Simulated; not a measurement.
# Calculations on AlN

## 1. Vibrations

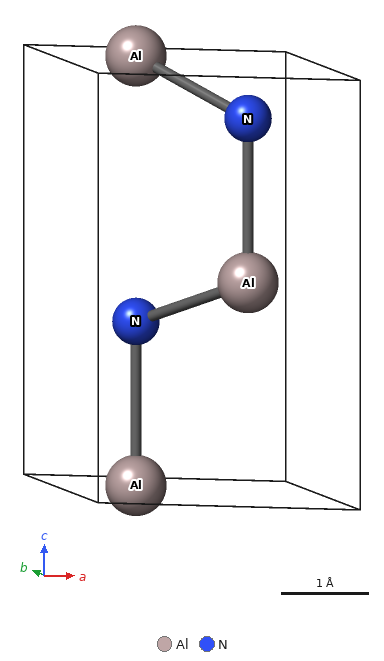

Phonons of solid AlN relaxed at 3 GPa, space group P6₃mc (No. 186), at the zone centre. Style: ball-and-stick. Shown: the cell of the calculation, slightly off an axis.

All numbers below come from DFT PBE, scalar-relativistic, plane waves, PAW. Set-up: plane-wave cutoff 420 eV; k-point mesh 12 × 12 × 6; occupations fixed; target pressure 3 GPa; no spin polarisation.

Frequencies are those without the non-analytic (LO–TO) term.

Which optical modes does it have, at what frequencies, and is it stable there?

The calculation's cell holds 4 atoms, so there are 9 optical modes, in 6 levels. The optical modes span 2E₂ + 2B₁ + A₁ + E₁. No level is unstable.

| level | symmetry | frequency (cm⁻¹) | activity |
| --- | --- | --- | --- |
| 1 | E₂ | 236 | Raman-active |
| 2 | B₁ | 543 | silent |
| 3 | A₁ | 606 | infrared- and Raman-active |
| 4 | E₂ | 651 | Raman-active |
| 5 | E₁ | 662 | infrared- and Raman-active |
| 6 | B₁ | 716 | silent |

The displacement patterns (one member of each degenerate set):

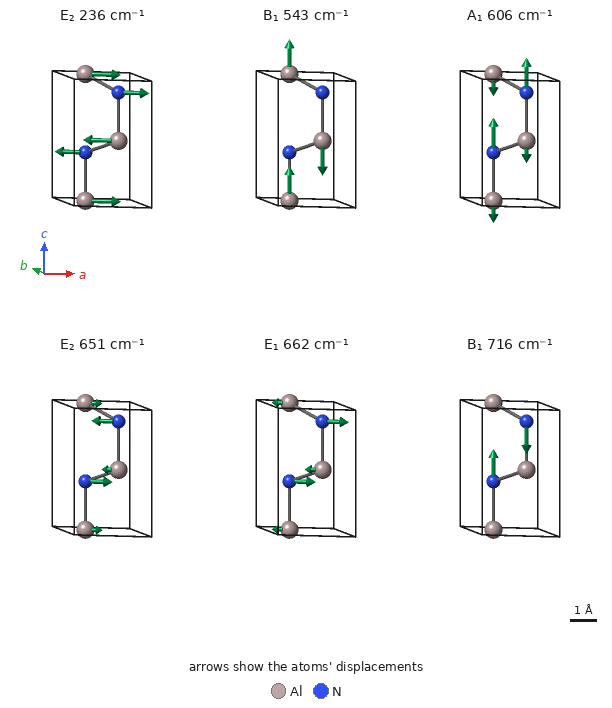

## 2. One mode

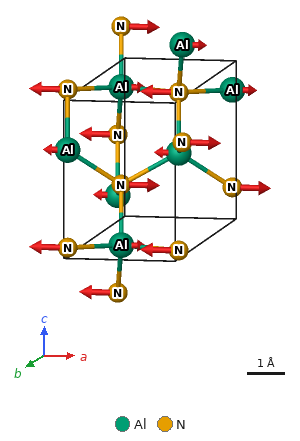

One vibrational mode of solid AlN relaxed at 15 GPa at the zone centre. The red arrows give the relative displacements of the atoms. The picture is a ball-and-stick view of the cell of the calculation, seen from a free direction.

These are results of DFT PBE, scalar-relativistic, plane waves, PAW, not measurements. Set-up: plane-wave cutoff 420 eV; k-point mesh 12 × 12 × 6; occupations fixed; target pressure 15 GPa; no spin polarisation.

Frequencies are those without the non-analytic (LO–TO) term.

Q: Give the symmetry, activity and frequency of this mode.

A: This is the E₂ mode (doubly degenerate; one member of the set is drawn) at 709 cm⁻¹, optical level 4 of 6, counted from below, Raman-active by symmetry. All motion is along a; atoms of one kind move against one another, with no net shift of any sublattice; it stretches short Al–N bonds (1.86 Å); the kinetic energy is shared as N 70 %, Al 30 %.

## 3. Softest mode

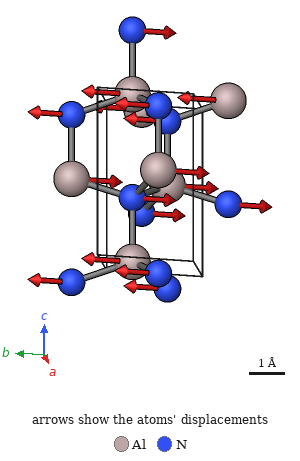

The lowest optical mode of a crystal of AlN relaxed at 8 GPa, space group P6₃mc (No. 186), at the zone centre. The red arrows give the relative displacements of the atoms. A ball-and-stick model of the cell of the calculation, seen from a free direction.

The calculation used DFT PBE, scalar-relativistic, plane waves, PAW. Settings: plane-wave cutoff 420 eV; k-point mesh 12 × 12 × 6; occupations fixed; target pressure 8 GPa; no spin polarisation.

Frequencies are those without the non-analytic (LO–TO) term.

Is this crystal at a minimum with respect to the drawn distortion?

Yes: this softest mode has a real frequency, and so have all others here. That speaks for this wave vector alone: the rest of the zone isn't judged here. This is the E₂ mode (doubly degenerate; one member of the set is drawn) at 7.09 THz, the lowest optical level, Raman-active by symmetry. All motion is along b; atoms of one kind move against one another, with no net shift of any sublattice; it mainly bends the Al–N bonds; the kinetic energy is shared as Al 70 %, N 30 %.

Run times: 3 timed runs behind this (PBE phonon) needed 2 to 2.3 min of wall time each, on one thread of Intel Xeon Platinum 8259CL (Skylake/Cascade Lake). Launch command: `dft run input.yaml --threads 1 --pin off --max-ram 3072MiB --backend cpu --events-out ev --progress --plain --runs-dir out`. The hosts were shared with other jobs. The program was a development build.
